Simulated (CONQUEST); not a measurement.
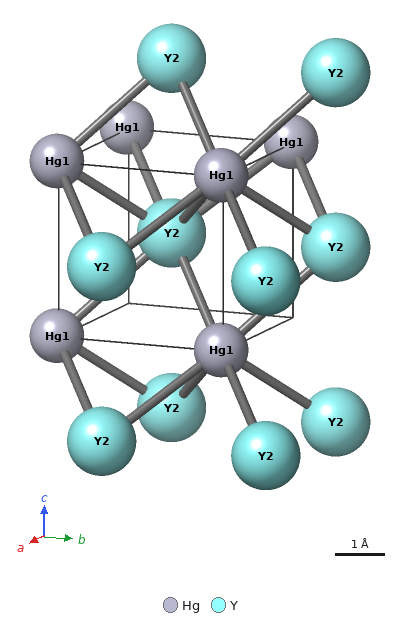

Figure 1. The input geometry (ball-and-stick view of the cell of the calculation, seen slightly off an axis; bonded neighbours outside the cell are drawn too; atoms are numbered from 1 in the order of the input).

# YHg: geometry relaxation (part 1 of 3)

- system: YHg (P1, 2 atoms in the cell)
- method: Kohn-Sham DFT of a periodic cell, LDA, PseudoDojo NC LDA, no spin polarisation (CONQUEST 1.3)

The structure derives from an entry of the Crystallography Open Database. It belongs to a series of runs on one base structure; here: atoms moved at random by about 0.15 A.

Input:
```
IO.Title YHg
IO.Coordinates coords.dat
IO.FractionalAtomicCoords F
IO.Iprint 2
IO.Iprint_init 1
General.NumberOfSpecies 2
General.PseudopotentialType hamann
AtomMove.TypeOfRun sqnm
AtomMove.FullStress T
Grid.GridCutoff 100
DM.SolutionMethod diagon
Diag.MPMesh T
Diag.GammaCentred T
Diag.MPMeshX 4
Diag.MPMeshY 4
Diag.MPMeshZ 4
Diag.kT 0.00099223
minE.SCTolerance 1e-6
SC.MaxIters 100
IO.AtomChargeOutput T
AtomMove.NumSteps 30
AtomMove.WriteExtXYZ T
AtomMove.OutputFreq 1
AtomMove.WriteXSF F
AtomMove.MaxForceTol 1e-3
%block ChemicalSpeciesLabel
1 200.590 Hg
2 88.910 Y
%endblock
```

Launched with:
```bash
Conquest
```

Log:
```
Simulation cell dimensions:     6.9542 a0 x     6.9542 a0 x     6.9542 a0

      Atomic coordinates (a0)
         Atom         X         Y         Z  Species
            1    6.8384    6.8216    0.0219        1
            2    3.7053    3.3885    3.7957        2

         Monkhorst-Pack mesh:   4 x   4 x   4 gamma-centred
        This calculation includes non-local pseudopotentials,
         with a maximum core radius of      8.83777598

    Job title: YHg
    Job to be run: SQNM atomic relaxation

    Ground state search:
      Support functions represented with PAO basis
      1:1 PAO to SF mapping
      Non-spin-polarised electrons
      Solving for the K matrix using diagonalisation
      Using Fermi-Dirac smearing

    Integration grid size:     32 x   32 x   32

    Integration grid spacing:  0.217 a0 x 0.217 a0 x 0.217 a0

    Number of species:  2
    --------------------------------------------------------
    |   #  mass (au)  Charge (e)  SF Rad (a0)  NSF  Label  |
    --------------------------------------------------------
    |   1    200.590      20.000        6.954   19  Hg     |
    |   2     88.910      11.000        9.127   19  Y      |
    --------------------------------------------------------
          SCF tolerance:                 0.00000100
          SCF iterations:               100

    LibXC version:  6. 2. 2
    Using the LDA functional Slater exchange
    Using the LDA functional Perdew & Wang

           radial cut-off to be used is taken to be max PAO cut-off radius for this species:    6.540870

           greatest ang. mom. for making density from PAOs:  2

           radial cut-off to be used is taken to be max PAO cut-off radius for this species:    8.837776

           greatest ang. mom. for making density from PAOs:  2
    Minimum blocs/proc is      512. Maximum blocs/proc is      512
    set_atom_dens: In set_atomic_density, electrons :      31.000000000000
 matrix_size & matrix_size_padH =           38          38

    Screened ion int: energy:    -161.223700721536 Ha

    sqnm: starting SQNM atomic relaxation
    sqnm: Tolerance:   0.0010 Ha/a0 Maximum steps:   30
      PulayMixSC: Starting Pulay mixing, A_up =  0.500 A_dn =  0.500
      PulayMixSC: Spin non-polarised calculation.
          Harris-Foulkes Energy            :      -207.618156738546929 Ha
          Free Energy (E-TS)               :      -207.618460966496059 Ha
      PulayMixSC: Pulay iteration     1 residual:              0.29066E-02
          Harris-Foulkes Energy            :      -207.601972745806108 Ha
          Free Energy (E-TS)               :      -207.602195602470289 Ha
      PulayMixSC: Pulay iteration     2 residual:              0.10066E-02
          Harris-Foulkes Energy            :      -207.599283673013815 Ha
          Free Energy (E-TS)               :      -207.599521049026350 Ha
      PulayMixSC: Pulay iteration     3 residual:              0.28965E-03
          Harris-Foulkes Energy            :      -207.599219841019874 Ha
          Free Energy (E-TS)               :      -207.599456013088485 Ha
      PulayMixSC: Pulay iteration     4 residual:              0.80741E-04
          Harris-Foulkes Energy            :      -207.599217843729889 Ha
          Free Energy (E-TS)               :      -207.599453458777305 Ha
      PulayMixSC: Pulay iteration     5 residual:              0.80647E-05
          Harris-Foulkes Energy            :      -207.599217439541235 Ha
          Free Energy (E-TS)               :      -207.599453228875177 Ha
      PulayMixSC: Pulay iteration     6 residual:              0.33852E-05
          Harris-Foulkes Energy            :      -207.599217530815622 Ha
          Free Energy (E-TS)               :      -207.599453265754732 Ha
      PulayMixSC: Pulay iteration     7 residual:              0.27540E-06
      PulayMixSC: Reached SCF tolerance of  0.27540E-06 after      7 iterations
      | Number of electrons      =        31.000052
      | GS Energy as E-(1/2)TS   =      -207.599335398285177 Ha
      | Free Energy as E-TS      =      -207.599453265754732 Ha
      |* Harris-Foulkes energy   =      -207.599217530815622 Ha
      |* DFT total energy        =      -207.599217530620393 Ha

      force: Forces on atoms (Ha/a0)
      force:  Atom   X              Y              Z
      force:     1   0.0083679008   0.0008998738   0.0063228822
      force:     2  -0.0082004899  -0.0011238268  -0.0073011820

      force: Maximum force :        0.00836790(Ha/a0) on atom         1 in x direction
      force: Force Residual:        0.01078491 Ha/a0
      force: Total stress:          1.99737089    -0.09120862    -0.99549325 GPa
                            -0.09120862     1.78382849    -0.10392430
                            -0.99549325    -0.10392430     2.25372949
      force: Average pressure:     -2.01164295 GPa

      get_E_and_F: Change in energy during last step of electronic optimisation: -0.91274E-07

    GeomOpt - Iter:    0 MaxF:   0.00836790 Ha/a0 E:    -207.59921753 Ha dE:     0.00000000 Ha

      back_lm: Initial energy is      -207.599218 Ha
      PulayMixSC: Starting Pulay mixing, A_up =  0.500 A_dn =  0.500
      PulayMixSC: Spin non-polarised calculation.
          Harris-Foulkes Energy            :      -207.599446117311288 Ha
          Free Energy (E-TS)               :      -207.599679656394187 Ha
      PulayMixSC: Pulay iteration     1 residual:              0.14131E-04
          Harris-Foulkes Energy            :      -207.599445380270112 Ha
          Free Energy (E-TS)               :      -207.599678926710880 Ha
      PulayMixSC: Pulay iteration     2 residual:              0.51414E-05
          Harris-Foulkes Energy            :      -207.599445600497631 Ha
          Free Energy (E-TS)               :      -207.599679057829746 Ha
      PulayMixSC: Pulay iteration     3 residual:              0.16985E-05
          Harris-Foulkes Energy            :      -207.599445598134025 Ha
          Free Energy (E-TS)               :      -207.599679067572083 Ha
      PulayMixSC: Pulay iteration     4 residual:              0.57658E-06
      PulayMixSC: Reached SCF tolerance of  0.57658E-06 after      4 iterations
      | Number of electrons      =        31.000049
      | GS Energy as E-(1/2)TS   =      -207.599562332853054 Ha
      | Free Energy as E-TS      =      -207.599679067572083 Ha
      |* Harris-Foulkes energy   =      -207.599445598134025 Ha
      |* DFT total energy        =      -207.599445597472425 Ha
      get_E_and_F: Change in energy during last step of electronic optimisation:  0.23636E-08

      force: Forces on atoms (Ha/a0)
      force:  Atom   X              Y              Z
      force:     1   0.0078574680   0.0008566652   0.0058690917
      force:     2  -0.0077017210  -0.0010507330  -0.0068928637

      force: Maximum force :        0.00785747(Ha/a0) on atom         1 in x direction
      force: Force Residual:        0.01012057 Ha/a0
      force: Total stress:          2.08474901    -0.10382588    -0.90551971 GPa
                            -0.10382588     1.86942344    -0.09873390
                            -0.90551971    -0.09873390     2.24634525
      force: Average pressure:     -2.06683923 GPa

      back_lm: Exit after    1 iterations with energy      -207.599446 Ha

      Simulation cell dimensions:     6.9542 a0 x     6.9542 a0 x     6.9542 a0

      Atomic coordinates (a0)
         Atom         X         Y         Z  Species
            1    6.8468    6.8225    0.0282        1
            2    3.6971    3.3874    3.7884        2
    sqnm: search direction has magnitude          0.00738011

    GeomOpt - Iter:    1 MaxF:   0.00785747 Ha/a0 E:    -207.59944560 Ha dE:    -0.00022807 Ha

    Force Residual:              0.01012057 Ha/a0
    Maximum force:               0.00785747 Ha/a0
    Force tolerance:             0.00100000 Ha/a0
    Energy change:              -0.00022807 Ha
      single_step: initial energy is      -207.599446 Ha
      PulayMixSC: Starting Pulay mixing, A_up =  0.500 A_dn =  0.500
      PulayMixSC: Spin non-polarised calculation.
          Harris-Foulkes Energy            :      -207.599593482474802 Ha
          Free Energy (E-TS)               :      -207.599825602065636 Ha
      PulayMixSC: Pulay iteration     1 residual:              0.96767E-05
          Harris-Foulkes Energy            :      -207.599593643358730 Ha
          Free Energy (E-TS)               :      -207.599825791771650 Ha
      PulayMixSC: Pulay iteration     2 residual:              0.35506E-05
          Harris-Foulkes Energy            :      -207.599593234520881 Ha
          Free Energy (E-TS)               :      -207.599825317070952 Ha
      PulayMixSC: Pulay iteration     3 residual:              0.12685E-05
          Harris-Foulkes Energy            :      -207.599593833556412 Ha
          Free Energy (E-TS)               :      -207.599825927822366 Ha
      PulayMixSC: Pulay iteration     4 residual:              0.41278E-06
      PulayMixSC: Reached SCF tolerance of  0.41278E-06 after      4 iterations
      | Number of electrons      =        31.000048
      | GS Energy as E-(1/2)TS   =      -207.599709880689375 Ha
      | Free Energy as E-TS      =      -207.599825927822366 Ha
      |* Harris-Foulkes energy   =      -207.599593833556412 Ha
      |* DFT total energy        =      -207.599593833312468 Ha
      get_E_and_F: Change in energy during last step of electronic optimisation: -0.59904E-06

      force: Forces on atoms (Ha/a0)
      force:  Atom   X              Y              Z
      force:     1   0.0075936192   0.0008525759   0.0056464764
      force:     2  -0.0073957021  -0.0009852381  -0.0066014986

      force: Maximum force :        0.00759362(Ha/a0) on atom         1 in x direction
      force: Force Residual:        0.00973446 Ha/a0
      force: Total stress:          2.14927303    -0.11824635    -0.83148226 GPa
                            -0.11824635     1.95008105    -0.08994570
                            -0.83148226    -0.08994570     2.27839709
      force: Average pressure:     -2.12591706 GPa

      Simulation cell dimensions:     6.9542 a0 x     6.9542 a0 x     6.9542 a0

      Atomic coordinates (a0)
         Atom         X         Y         Z  Species
            1    6.8525    6.8231    0.0324        1
            2    3.6915    3.3866    3.7834        2
    sqnm: search direction has magnitude          0.00708212

    GeomOpt - Iter:    2 MaxF:   0.00759362 Ha/a0 E:    -207.59959383 Ha dE:    -0.00014824 Ha

    Force Residual:              0.00973446 Ha/a0
    Maximum force:               0.00759362 Ha/a0
    Force tolerance:             0.00100000 Ha/a0
    Energy change:              -0.00014824 Ha
      single_step: initial energy is      -207.599594 Ha
      PulayMixSC: Starting Pulay mixing, A_up =  0.500 A_dn =  0.500
      PulayMixSC: Spin non-polarised calculation.
          Harris-Foulkes Energy            :      -207.599730336864752 Ha
          Free Energy (E-TS)               :      -207.599961274547695 Ha
      PulayMixSC: Pulay iteration     1 residual:              0.92204E-05
          Harris-Foulkes Energy            :      -207.599730369534541 Ha
          Free Energy (E-TS)               :      -207.599961334569713 Ha
      PulayMixSC: Pulay iteration     2 residual:              0.33771E-05
          Harris-Foulkes Energy            :      -207.599730073235833 Ha
          Free Energy (E-TS)               :      -207.599960979355359 Ha
      PulayMixSC: Pulay iteration     3 residual:              0.11731E-05
          Harris-Foulkes Energy            :      -207.599730284766139 Ha
          Free Energy (E-TS)               :      -207.599961201281189 Ha
      PulayMixSC: Pulay iteration     4 residual:              0.38830E-06
      PulayMixSC: Reached SCF tolerance of  0.38830E-06 after      4 iterations
      | Number of electrons      =        31.000048
      | GS Energy as E-(1/2)TS   =      -207.599845743023678 Ha
      | Free Energy as E-TS      =      -207.599961201281189 Ha
      |* Harris-Foulkes energy   =      -207.599730284766139 Ha
      |* DFT total energy        =      -207.599730284523275 Ha
      get_E_and_F: Change in energy during last step of electronic optimisation: -0.21153E-06

      force: Forces on atoms (Ha/a0)
      force:  Atom   X              Y              Z
      force:     1   0.0073081097   0.0008377852   0.0054485012
      force:     2  -0.0070869899  -0.0009458668  -0.0063426182

      force: Maximum force :        0.00730811(Ha/a0) on atom         1 in x direction
      force: Force Residual:        0.00935803 Ha/a0
      force: Total stress:          2.18230535    -0.14619398    -0.79003255 GPa
                            -0.14619398     1.98436722    -0.09229567
                            -0.79003255    -0.09229567     2.28408504
      force: Average pressure:     -2.15025254 GPa

      Simulation cell dimensions:     6.9542 a0 x     6.9542 a0 x     6.9542 a0

      Atomic coordinates (a0)
         Atom         X         Y         Z  Species
            1    6.8581    6.8238    0.0366        1
            2    3.6861    3.3859    3.7786        2
    sqnm: search direction has magnitude          0.00680396

    GeomOpt - Iter:    3 MaxF:   0.00730811 Ha/a0 E:    -207.59973028 Ha dE:    -0.00013645 Ha

    Force Residual:              0.00935803 Ha/a0
    Maximum force:               0.00730811 Ha/a0
    Force tolerance:             0.00100000 Ha/a0
    Energy change:              -0.00013645 Ha
      single_step: initial energy is      -207.599730 Ha
      PulayMixSC: Starting Pulay mixing, A_up =  0.500 A_dn =  0.500
      PulayMixSC: Spin non-polarised calculation.
          Harris-Foulkes Energy            :      -207.599856358380919 Ha
          Free Energy (E-TS)               :      -207.600086284612217 Ha
      PulayMixSC: Pulay iteration     1 residual:              0.88327E-05
          Harris-Foulkes Energy            :      -207.599856581594224 Ha
          Free Energy (E-TS)               :      -207.600086539604177 Ha
      PulayMixSC: Pulay iteration     2 residual:              0.32352E-05
          Harris-Foulkes Energy            :      -207.599856376048166 Ha
          Free Energy (E-TS)               :      -207.600086279628954 Ha
      PulayMixSC: Pulay iteration     3 residual:              0.11192E-05
          Harris-Foulkes Energy            :      -207.599856244022874 Ha
          Free Energy (E-TS)               :      -207.600086156967222 Ha
      PulayMixSC: Pulay iteration     4 residual:              0.37112E-06
      PulayMixSC: Reached SCF tolerance of  0.37112E-06 after      4 iterations
      | Number of electrons      =        31.000049
      | GS Energy as E-(1/2)TS   =      -207.599971200495048 Ha
      | Free Energy as E-TS      =      -207.600086156967222 Ha
      |* Harris-Foulkes energy   =      -207.599856244022874 Ha
      |* DFT total energy        =      -207.599856243797234 Ha
      get_E_and_F: Change in energy during last step of electronic optimisation:  0.13203E-06

      force: Forces on atoms (Ha/a0)
      force:  Atom   X              Y              Z
      force:     1   0.0070494706   0.0007805152   0.0052530357
      force:     2  -0.0067769426  -0.0008735090  -0.0060759422
```

Time and hardware: the LDA relaxation behind this took 2.7 min of wall time on one thread of Intel Xeon 6975P-C (Granite Rapids). The host was shared with other jobs.
